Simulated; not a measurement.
Run report: TiS3, geometry relaxation (part 1 of 2)

TiS3 (P2₁/m, 8 atoms in the cell), computed with DFT PBE+D3(BJ), scalar-relativistic, plane waves, PAW, no spin polarisation.

The structure derives from an entry of the Crystallography Open Database. Figures and captions count atoms from 1; the log counts them from 0 in places.

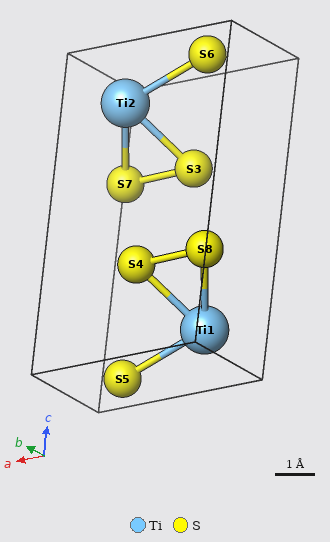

**Figure 1.** The starting structure (ball-and-stick view of the cell of the calculation, seen at an oblique angle; atoms are numbered from 1 in the order of the input).

## Key numbers

| quantity | value |
| --- | --- |
| outcome | converged |
| space group (tolerance 0.01 Å) | P2₁/m (11) |
| electrons treated | 60 |
| free energy | −10422.5761 eV |
| Fermi energy | 8.577 eV |
| gap on the k-point mesh | 0.24 eV |
| pressure | 0.01 GPa |
| final volume | 142.53 Å³ |
| largest force (length of the vector) at the end | 0.005 eV/Å |
| final cell | a = 4.907 Å, b = 3.373 Å, c = 8.681 Å, α = 90.00°, β = 97.18°, γ = 90.00° |
| hardware | 2 threads of Intel Xeon @ 2.90GHz (Ice Lake), 16 GiB of memory available, shared host |
| wall time | 77 s (CPU time 2.5 min) |
| peak memory | 0.72 GiB |

## The input
```yaml
crystal:
  lattice:
    - [4.9176013207, 0.0, 0.0180697749]
    - [0.0, 3.378858044, 0.0]
    - [-1.1208403413, 0.0, 8.5982305486]
  atoms:
    - { symbol: Ti, position: [0.2839882026, 0.25, 0.1548301041] }
    - { symbol: Ti, position: [0.7160117974, 0.75, 0.8451698959] }
    - { symbol: S, position: [0.4660221547, 0.25, 0.6750687081] }
    - { symbol: S, position: [0.5339778453, 0.75, 0.3249312919] }
    - { symbol: S, position: [0.762092646, 0.25, 0.0517760662] }
    - { symbol: S, position: [0.237907354, 0.75, 0.9482239338] }
    - { symbol: S, position: [0.8815876625, 0.25, 0.6693145981] }
    - { symbol: S, position: [0.1184123375, 0.75, 0.3306854019] }
basis:
  ecutwfc: 420
kpoints:
  mp_grid: { grid: [6, 10, 4] }
hamiltonian:
  xc: pbe
  dispersion: d3bj
scf:
  occupations: { method: gaussian, width: 0.01 }
output:
  forces: true
  stress: true
  eigenvalues: true
  write_density: true
  write_potential: true
  elf: true
  volumetric_format: npy
relax:
  adjacent_minimum: "off"
  f_tol: 0.02
  max_steps: 70
  cell: { stress_tol: 0.1 }
```

Launched with:
```bash
dft run input.yaml --threads 2 --pin off --max-ram 5120MiB --backend cpu --events-out ev --progress --plain --runs-dir out
```

## What the program printed
```
Engine: dft, x86_64-unknown-linux-gnu
Pseudopotentials: kind: paw
Pseudopotential: Ti, paw, valence charge 12, recommended cutoff 420 eV (normal), Ti.paw
Pseudopotential: S, paw, valence charge 6, recommended cutoff 420 eV (normal), S.paw
Functional definition: PBE
  parameter kappa = 0.804
  parameter beta = 0.06672455060314922
  exchange = pbe_x(kappa = kappa, mu = beta*pi^2/3)
  correlation = pbe_c(beta = beta)
Crystal: 8 atoms, lattice volume = 142.936 Å³
Basis set: ecut = 420 eV, 2815 PW (Γ), exchange–correlation on 72×48×120 points (8 copies of the dense FFT grid, shifted against one another)
Bands: 38, of which v1, the nominal top of the filled ones, is band 30 counted from 1 (29 counted from 0)
Symmetry: 4 space group operations
Space group: P21/m (ITA 11), of the structure as read, at distance tolerance 5.2e-5 Å
k-points: 84 of 240
Non-local potential: Ti, projectors of the file, l = 0: 3, l = 1: 2, l = 2: 3, l = 3: 1
Non-local potential: S, projectors of the file, l = 0: 2, l = 1: 2, l = 2: 2
PAW form: soft (Blöchl's): semilocal exchange-correlation on the pseudo side does not see the compensation charge
PAW one-centre angular grid: Ti, 590 points (default); XC on 64 Gauss nodes
PAW one-centre angular grid: S, 110 points (default); XC on 64 Gauss nodes
Initial density: superposition of atomic densities (neutral atoms: chi_scale 0, normalization atom), corrected by the library's trained network
Initial wavefunctions: pseudopotential atomic-orbital guess
Functional: x = pbe(κ = 0.804, μ = 0.2195149727645171), c = pbe(β = 0.06672455060314922)
SCF iter   1: F=—  HF=-10422.587292 eV  |F-HF|=—  |Δ(HF+E_count)|=         —  Δρ=5.61e-3  dr2=1.18e-1  ethr=1.77e-3  ⟨swp⟩=6.2  Hψ=13806  notcnv=0
preconditioner: auto → Resta (q_TF=auto, 2.361 Å⁻¹)  ε∞=7.8  [insulator: Δε(μ)=0.299 eV  Ē_g=7.890 eV  σ=0.010 eV  W_gap=1.00  n_scr=30 (ndim 8)  ℏωp=20.6 eV  f_vac=0.002  D(μ)=0.00/eV (n_scr^D=0)  ε∞_Penn≈7.8]
SCF iter   2: F=—  HF=-10422.576947 eV  |F-HF|=—  |Δ(HF+E_count)|=   1.03e-2  Δρ=2.89e-3  dr2=3.36e-2  ethr=1.96e-4  ⟨swp⟩=1.1  Hψ=3873  notcnv=0  defer=101
SCF iter   3: F=—  HF=-10422.575144 eV  |F-HF|=—  |Δ(HF+E_count)|=   1.80e-3  Δρ=5.21e-4  dr2=5.96e-4  ethr=5.60e-5  ⟨swp⟩=2.1  Hψ=4155  notcnv=0  defer=243
SCF iter   4: F=—  HF=-10422.575131 eV  |F-HF|=—  |Δ(HF+E_count)|=   1.29e-5  Δρ=1.34e-4  dr2=2.92e-5  ethr=9.93e-7  ⟨swp⟩=2.1  Hψ=4387  notcnv=0  defer=243
SCF iter   5: F=—  HF=-10422.575323 eV  |F-HF|=—  |Δ(HF+E_count)|=   1.93e-4  Δρ=4.10e-5  dr2=2.92e-6  ethr=4.87e-8  ⟨swp⟩=2.0  Hψ=5220  notcnv=0  defer=243
SCF iter   6: F=—  HF=-10422.575325 eV  |F-HF|=—  |Δ(HF+E_count)|=   1.67e-6  Δρ=1.08e-5  dr2=2.16e-7  ethr=4.86e-9  ⟨swp⟩=2.0  Hψ=4485  notcnv=0  defer=243
SCF iter   7: F=-10422.575325 eV  HF=-10422.575325 eV  |F-HF|=9.46e-9  |Δ(HF+E_count)|=   1.07e-7  Δρ=3.88e-6  dr2=3.31e-8  ethr=1.67e-10  ⟨swp⟩=12.9  Hψ=22001  notcnv=0
SCF 1 converged in 7 iterations: F = -10422.575325 eV  dr2 = 3.31e-8
  greatest PAW one-centre occupation: 0.999 electrons in one spin orbital (limit 2), on the Ti atom at site 1 (counted from 0), in its partial waves of l = 0
relax step   1: F+E_penalty+E_count = -10422.57532516 eV  Δ(F+E_penalty+E_count) = +0.000e0 eV  max|allowed force component| = 3.329e-2 eV/Å  Δτ_max = 0.0000 Å  P = -0.111 GPa  Ω = 142.936 Å³  (7 SCF iters, dr2 threshold 1.00e-7 eV, accepted)
Crystal: 8 atoms, lattice volume = 142.023 Å³
Basis set: ecut = 420 eV, 2801 PW (Γ), exchange–correlation on 72×48×120 points (8 copies of the dense FFT grid, shifted against one another)
Initial density: handed on by an earlier stage of this run
Initial wavefunctions: those handed on with the density
iter 1 solved again at ethr=9.27e-6 eV; its pass at ethr=3.10e-3 eV (dr2=5.56e-3 eV) is discarded
SCF iter   1: F=—  HF=-10422.575236 eV  |F-HF|=—  |Δ(HF+E_count)|=         —  Δρ=1.31e-3  dr2=4.80e-3  ethr=9.27e-6  ⟨swp⟩=2.5  Hψ=16365  notcnv=0
preconditioner: auto → Resta (q_TF=auto, 2.363 Å⁻¹)  ε∞=7.8  [insulator: Δε(μ)=0.195 eV  Ē_g=7.913 eV  σ=0.010 eV  W_gap=1.00  n_scr=30 (ndim 8)  ℏωp=20.7 eV  f_vac=0.002  D(μ)=0.00/eV (n_scr^D=0)  ε∞_Penn≈7.8]
SCF iter   2: F=—  HF=-10422.574621 eV  |F-HF|=—  |Δ(HF+E_count)|=   6.15e-4  Δρ=6.13e-4  dr2=8.44e-4  ethr=8.00e-6  ⟨swp⟩=2.1  Hψ=3904  notcnv=0
SCF iter   3: F=—  HF=-10422.574470 eV  |F-HF|=—  |Δ(HF+E_count)|=   1.51e-4  Δρ=1.44e-4  dr2=5.09e-5  ethr=1.41e-6  ⟨swp⟩=2.3  Hψ=4323  notcnv=0
SCF iter   4: F=—  HF=-10422.574689 eV  |F-HF|=—  |Δ(HF+E_count)|=   2.19e-4  Δρ=4.34e-5  dr2=3.03e-6  ethr=8.48e-8  ⟨swp⟩=2.0  Hψ=4631  notcnv=0
iter 5 did not close the SCF: its close was put off for the readings that it lacked (scf_convergence_deferred on its scf_iter line)
SCF iter   5: F=-10422.574690 eV  HF=-10422.574689 eV  |F-HF|=8.49e-8  |Δ(HF+E_count)|=   9.12e-7  Δρ=8.84e-6  dr2=1.60e-7  ethr=5.05e-9  ⟨swp⟩=2.0  Hψ=4544  notcnv=0
SCF iter   6: F=-10422.574690 eV  HF=-10422.574690 eV  |F-HF|=7.56e-9  |Δ(HF+E_count)|=   1.34e-7  Δρ=2.62e-6  dr2=2.91e-8  ethr=2.66e-10  ⟨swp⟩=6.2  Hψ=19985  notcnv=0
SCF 2 converged in 6 iterations: F = -10422.574690 eV  dr2 = 2.91e-8
relax step   2: F+E_penalty+E_count = -10422.57468962 eV  Δ(F+E_penalty+E_count) = +6.355e-4 eV  max|allowed force component| = 4.672e-2 eV/Å  Δτ_max = 0.0149 Å  P = +0.013 GPa  Ω = 142.023 Å³  energy of the carried Pulay correction = +5.540e-5 eV  (6 SCF iters, dr2 threshold 1.85e-7 eV, rejected (line search))
Crystal: 8 atoms, lattice volume = 142.485 Å³
Basis set: ecut = 420 eV, 2805 PW (Γ), exchange–correlation on 72×48×120 points (8 copies of the dense FFT grid, shifted against one another)
iter 1 solved again at ethr=3.49e-6 eV; its pass at ethr=3.10e-3 eV (dr2=2.09e-3 eV) is discarded
SCF iter   1: F=—  HF=-10422.576191 eV  |F-HF|=—  |Δ(HF+E_count)|=         —  Δρ=1.06e-3  dr2=1.79e-3  ethr=3.49e-6  ⟨swp⟩=2.4  Hψ=16174  notcnv=0
preconditioner: auto → Resta (q_TF=auto, 2.362 Å⁻¹)  ε∞=7.8  [insulator: Δε(μ)=0.244 eV  Ē_g=7.923 eV  σ=0.010 eV  W_gap=1.00  n_scr=30 (ndim 8)  ℏωp=20.6 eV  f_vac=0.003  D(μ)=0.00/eV (n_scr^D=0)  ε∞_Penn≈7.8]
SCF iter   2: F=—  HF=-10422.575896 eV  |F-HF|=—  |Δ(HF+E_count)|=   2.95e-4  Δρ=5.40e-4  dr2=3.91e-4  ethr=2.98e-6  ⟨swp⟩=2.5  Hψ=4419  notcnv=0
SCF iter   3: F=—  HF=-10422.575828 eV  |F-HF|=—  |Δ(HF+E_count)|=   6.82e-5  Δρ=9.23e-5  dr2=1.45e-5  ethr=6.51e-7  ⟨swp⟩=2.1  Hψ=4598  notcnv=0
SCF iter   4: F=—  HF=-10422.576013 eV  |F-HF|=—  |Δ(HF+E_count)|=   1.85e-4  Δρ=2.31e-5  dr2=1.12e-6  ethr=2.42e-8  ⟨swp⟩=2.1  Hψ=4806  notcnv=0
SCF iter   5: F=—  HF=-10422.576012 eV  |F-HF|=—  |Δ(HF+E_count)|=   6.26e-7  Δρ=6.67e-6  dr2=8.74e-8  ethr=1.86e-9  ⟨swp⟩=2.0  Hψ=4571  notcnv=0
SCF iter   6: F=—  HF=-10422.576012 eV  |F-HF|=—  |Δ(HF+E_count)|=   5.68e-8  Δρ=1.43e-6  dr2=4.71e-9  ethr=1.46e-10  ⟨swp⟩=2.0  Hψ=4922  notcnv=0
SCF iter   7: F=-10422.576012 eV  HF=-10422.576012 eV  |F-HF|=1.02e-10  |Δ(HF+E_count)|=   3.77e-9  Δρ=3.68e-7  dr2=2.36e-10  ethr=1.00e-12  ⟨swp⟩=5.2  Hψ=17586  notcnv=0
SCF 3 converged in 7 iterations: F = -10422.576012 eV  dr2 = 2.36e-10
relax step   3: F+E_penalty+E_count = -10422.57601213 eV  Δ(F+E_penalty+E_count) = -6.870e-4 eV  max|allowed force component| = 2.012e-2 eV/Å  Δτ_max = 0.0027 Å  P = +0.088 GPa  Ω = 142.485 Å³  energy of the carried Pulay correction = +2.733e-5 eV  (7 SCF iters, accepted)
Crystal: 8 atoms, lattice volume = 142.545 Å³
Basis set: ecut = 420 eV, 2809 PW (Γ), exchange–correlation on 72×48×120 points (8 copies of the dense FFT grid, shifted against one another)
iter 1 solved again at ethr=1.56e-7 eV; its pass at ethr=3.10e-3 eV (dr2=9.34e-5 eV) is discarded
SCF iter   1: F=—  HF=-10422.575798 eV  |F-HF|=—  |Δ(HF+E_count)|=         —  Δρ=1.71e-4  dr2=9.28e-5  ethr=1.56e-7  ⟨swp⟩=2.5  Hψ=15104  notcnv=0
preconditioner: auto → Resta (q_TF=auto, 2.362 Å⁻¹)  ε∞=7.8  [insulator: Δε(μ)=0.240 eV  Ē_g=7.915 eV  σ=0.010 eV  W_gap=1.00  n_scr=30 (ndim 8)  ℏωp=20.6 eV  f_vac=0.003  D(μ)=0.00/eV (n_scr^D=0)  ε∞_Penn≈7.8]
SCF iter   2: F=—  HF=-10422.575976 eV  |F-HF|=—  |Δ(HF+E_count)|=   1.79e-4  Δρ=7.61e-5  dr2=1.93e-5  ethr=1.55e-7  ⟨swp⟩=1.1  Hψ=3197  notcnv=0
SCF iter   3: F=—  HF=-10422.575969 eV  |F-HF|=—  |Δ(HF+E_count)|=   7.33e-6  Δρ=1.64e-5  dr2=9.87e-7  ethr=3.21e-8  ⟨swp⟩=1.9  Hψ=3950  notcnv=0
SCF iter   4: F=—  HF=-10422.575969 eV  |F-HF|=—  |Δ(HF+E_count)|=   1.27e-7  Δρ=5.51e-6  dr2=5.43e-8  ethr=1.65e-9  ⟨swp⟩=2.2  Hψ=4486  notcnv=0
iter 5 did not close the SCF: its close was put off for the readings that it lacked (scf_convergence_deferred on its scf_iter line)
SCF iter   5: F=-10422.575969 eV  HF=-10422.575969 eV  |F-HF|=6.84e-10  |Δ(HF+E_count)|=   1.24e-8  Δρ=1.16e-6  dr2=2.48e-9  ethr=9.05e-11  ⟨swp⟩=2.0  Hψ=4675  notcnv=0
SCF iter   6: F=-10422.575969 eV  HF=-10422.575969 eV  |F-HF|=2.55e-11  |Δ(HF+E_count)|=   1.59e-9  Δρ=3.37e-7  dr2=2.46e-10  ethr=4.14e-12  ⟨swp⟩=5.1  Hψ=17064  notcnv=0
SCF 4 converged in 6 iterations: F = -10422.575969 eV  dr2 = 2.46e-10
relax step   4: F+E_penalty+E_count = -10422.57596891 eV  Δ(F+E_penalty+E_count) = +4.322e-5 eV  max|allowed force component| = 3.075e-2 eV/Å  Δτ_max = 0.0020 Å  P = -0.013 GPa  Ω = 142.545 Å³  energy of the carried Pulay correction = +2.364e-5 eV  (6 SCF iters, rejected (line search))
Crystal: 8 atoms, lattice volume = 142.529 Å³
iter 1 solved again at ethr=3.26e-8 eV; its pass at ethr=3.10e-3 eV (dr2=1.96e-5 eV) is discarded
SCF iter   1: F=—  HF=-10422.575903 eV  |F-HF|=—  |Δ(HF+E_count)|=         —  Δρ=1.38e-4  dr2=2.30e-5  ethr=3.26e-8  ⟨swp⟩=2.3  Hψ=15656  notcnv=0
preconditioner: auto → Resta (q_TF=auto, 2.362 Å⁻¹)  ε∞=7.8  [insulator: Δε(μ)=0.238 eV  Ē_g=7.917 eV  σ=0.010 eV  W_gap=1.00  n_scr=30 (ndim 8)  ℏωp=20.6 eV  f_vac=0.003  D(μ)=0.00/eV (n_scr^D=0)  ε∞_Penn≈7.8]
SCF iter   2: F=—  HF=-10422.576090 eV  |F-HF|=—  |Δ(HF+E_count)|=   1.86e-4  Δρ=7.35e-5  dr2=6.78e-6  ethr=3.26e-8  ⟨swp⟩=2.4  Hψ=5089  notcnv=0
SCF iter   3: F=—  HF=-10422.576083 eV  |F-HF|=—  |Δ(HF+E_count)|=   6.34e-6  Δρ=9.92e-6  dr2=1.96e-7  ethr=1.13e-8  ⟨swp⟩=2.0  Hψ=5002  notcnv=0
SCF iter   4: F=—  HF=-10422.576084 eV  |F-HF|=—  |Δ(HF+E_count)|=   2.79e-7  Δρ=2.66e-6  dr2=1.59e-8  ethr=3.27e-10  ⟨swp⟩=2.5  Hψ=5071  notcnv=0
SCF iter   5: F=—  HF=-10422.576084 eV  |F-HF|=—  |Δ(HF+E_count)|=   6.30e-9  Δρ=7.97e-7  dr2=1.15e-9  ethr=2.65e-11  ⟨swp⟩=2.0  Hψ=4686  notcnv=0
SCF iter   6: F=-10422.576084 eV  HF=-10422.576084 eV  |F-HF|=2.73e-11  |Δ(HF+E_count)|=  7.73e-10  Δρ=1.64e-7  dr2=3.89e-11  ethr=1.00e-12  ⟨swp⟩=6.3  Hψ=15165  notcnv=0
SCF 5 converged in 6 iterations: F = -10422.576084 eV  dr2 = 3.89e-11
relax step   5: F+E_penalty+E_count = -10422.57608360 eV  Δ(F+E_penalty+E_count) = -7.147e-5 eV  max|allowed force component| = 5.398e-3 eV/Å  Δτ_max = 0.0009 Å  P = +0.014 GPa  Ω = 142.529 Å³  energy of the carried Pulay correction = +2.462e-5 eV  (6 SCF iters, accepted)
Initial wavefunctions: pseudopotential atomic-orbital guess (no wavefunctions were taken with the density)
iter 1 solved again at ethr=1.37e-7 eV; its pass at ethr=3.10e-3 eV (dr2=8.23e-5 eV) is discarded
SCF iter   1: F=—  HF=-10422.575873 eV  |F-HF|=—  |Δ(HF+E_count)|=         —  Δρ=1.14e-5  dr2=8.60e-9  ethr=1.37e-7  ⟨swp⟩=3.0  Hψ=22608  notcnv=0
eigensolver tolerance schedule: the retry pair's looser diagonalisation over-reported the residual by 9572.80 of it (diagonalisation noise at 0.74 of the residual, at the tolerance the schedule requests for it); recorded, not acted on — ethr = c·dr2/N_el stays at c = 1.0e-1
SCF iter   2: F=—  HF=-10422.576060 eV  |F-HF|=—  |Δ(HF+E_count)|=   1.88e-4  Δρ=5.77e-6  dr2=2.37e-9  ethr=1.43e-11  ⟨swp⟩=3.0  Hψ=7427  notcnv=0
SCF iter   3: F=—  HF=-10422.576061 eV  |F-HF|=—  |Δ(HF+E_count)|=   4.88e-7  Δρ=2.71e-6  dr2=4.80e-10  ethr=3.94e-12  ⟨swp⟩=1.0  Hψ=3192  notcnv=0
iter 4 did not close the SCF: its close was put off for the readings that it lacked (scf_convergence_deferred on its scf_iter line)
SCF iter   4: F=-10422.576061 eV  HF=-10422.576061 eV  |F-HF|=5.46e-12  |Δ(HF+E_count)|=   1.38e-7  Δρ=5.16e-8  dr2=2.72e-12  ethr=1.00e-12  ⟨swp⟩=2.1  Hψ=4481  notcnv=0
iter 5 did not close the SCF: its close was put off for the readings that it lacked (scf_convergence_deferred on its scf_iter line)
SCF iter   5: F=-10422.576061 eV  HF=-10422.576061 eV  |F-HF|=3.64e-12  |Δ(HF+E_count)|=  3.64e-12  Δρ=1.49e-8  dr2=3.98e-13  ethr=1.00e-12  ⟨swp⟩=1.0  Hψ=3192  notcnv=0
iter 6 did not close the SCF: its close was put off for the readings that it lacked (scf_convergence_deferred on its scf_iter line)
SCF iter   6: F=-10422.576061 eV  HF=-10422.576061 eV  |F-HF|=0.00e0  |Δ(HF+E_count)|=  5.46e-12  Δρ=4.11e-9  dr2=3.92e-14  ethr=1.00e-12  ⟨swp⟩=1.0  Hψ=3192  notcnv=0
iter 7 did not close the SCF: its close was put off for the readings that it lacked (scf_convergence_deferred on its scf_iter line)
SCF iter   7: F=-10422.576061 eV  HF=-10422.576061 eV  |F-HF|=0.00e0  |Δ(HF+E_count)|=    0.00e0  Δρ=1.31e-9  dr2=2.85e-15  ethr=1.00e-12  ⟨swp⟩=1.0  Hψ=3192  notcnv=0
SCF iter   8: F=-10422.576061 eV  HF=-10422.576061 eV  |F-HF|=0.00e0  |Δ(HF+E_count)|=    0.00e0  Δρ=3.23e-10  dr2=1.35e-16  ethr=1.00e-12  ⟨swp⟩=2.0  Hψ=8313  notcnv=0
SCF 6 converged in 8 iterations: F = -10422.576061 eV  dr2 = 1.35e-16
relax step   6: F+E_penalty+E_count = -10422.57606067 eV  Δ(F+E_penalty+E_count) = +2.293e-5 eV  max|allowed force component| = 5.398e-3 eV/Å  Δτ_max = 0.0000 Å  P = +0.014 GPa  Ω = 142.529 Å³  stress off target by 3.27e-2 GPa  SCF on the basis re-selected at this cell (its energy is not comparable with the rows above)  (8 SCF iters)
```

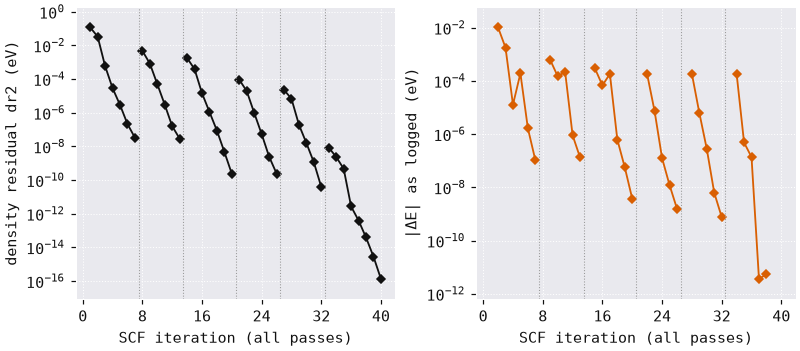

**Figure 2.** Convergence of the self-consistent field: density residual dr2 and size of the energy change against the SCF iteration. The dotted lines part the SCF passes of the relaxation: geometry steps, rejected trials and re-solves on a re-selected basis. The 6 passes take 6 to 8 iterations each, 40 in all.
